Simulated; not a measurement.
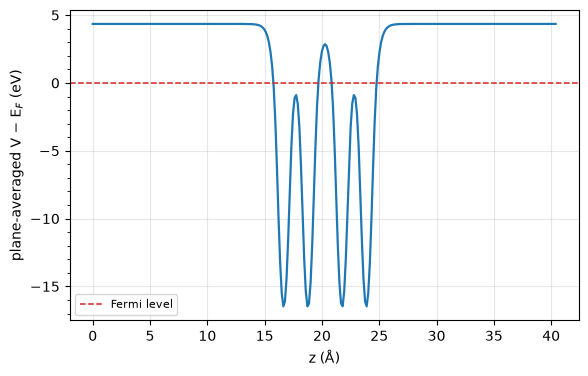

Figure. P (slab). Plane average of the electrostatic potential energy of an electron across the slab.

The calculation used DFT PBE+D3(BJ), scalar-relativistic, plane waves, PAW.

How far above the Fermi level of the calculation is the vacuum level?

Answer. 4.4 eV.

What are the slab's thickness and the vacuum gap?

Answer. The outermost nuclei are 7.2 Å apart, in 4 atomic planes; the rest of the cell's height, 33.3 Å, is vacuum.

Time and hardware: a run of the PBE+D3(BJ) cell relaxation behind this (8 atoms in its input) took 5.1 min on 2 threads of Arm Neoverse V1, with a peak memory of 0.93 GiB. The host was shared with other jobs. The program was a development build.
